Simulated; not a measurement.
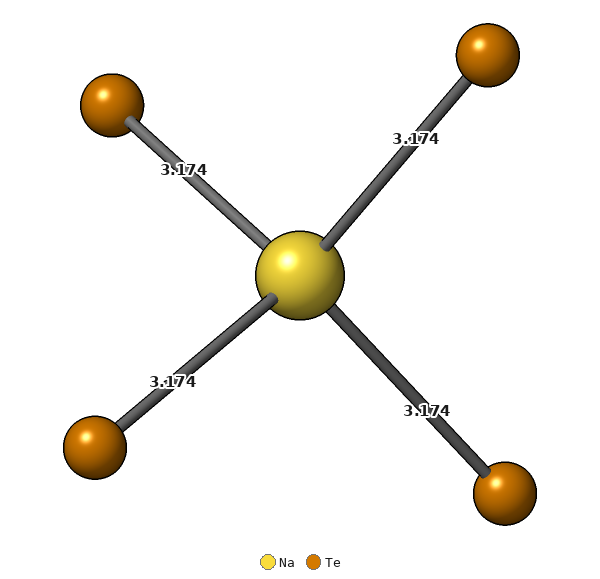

The surroundings of site Na1 (at 0.250, 0.750, 0.750) in Na₂Te (Fm-3m), with bond lengths in Å.

Source of the atomic positions: coordinates from a relaxation with DFT PBE, scalar-relativistic, plane waves, PAW.

```
CELL_PARAMETERS angstrom
7.33064 0.00000 0.00000
0.00000 7.33064 0.00000
0.00000 0.00000 7.33064
ATOMIC_POSITIONS crystal
Na 0.25000 0.75000 0.75000
Na 0.25000 0.25000 0.75000
Te 0.00000 0.00000 0.00000
Na 0.25000 0.25000 0.25000
Na 0.25000 0.75000 0.25000
Te 0.00000 0.50000 0.50000
Na 0.75000 0.75000 0.25000
Na 0.75000 0.25000 0.25000
Te 0.50000 0.00000 0.50000
Na 0.75000 0.25000 0.75000
Na 0.75000 0.75000 0.75000
Te 0.50000 0.50000 0.00000
```

Bond valence s = exp((R0 − d)/b), R0 fitted to published crystal structures with b = 0.37 Å; R0 in Å: Na+–Te 2.647.

> Calculate the bond-valence sum of Na1 from the bonds drawn.

4 × 0.241 = 0.96 v.u., against a formal valence of 1: a close match.

> And over the whole structure?

```
site              x, y, z  formal valence  bond-valence sum  difference
 Na1  0.250, 0.750, 0.750              +1              0.96       -0.04
 Te1  0.000, 0.000, 0.000              −2              1.92       -0.08
```

These sums include all anions within 5 Å. The global instability index (root mean square of the differences over all atoms) is 0.05 v.u.: little strain. Cells relaxed with PBE tend to have slightly long bonds, which would lower such sums; a cell held at other lengths needn't follow.

The PBE cell relaxation behind this (3 atoms in its input) took 9.2 s (wall time) on one thread of Arm Neoverse V2. Command: `dft run input.yaml --threads 1 --pin off --max-ram 2048MiB --backend cpu --events-out ev --progress --plain --runs-dir out`. The host was shared with other jobs. The program was a development build.
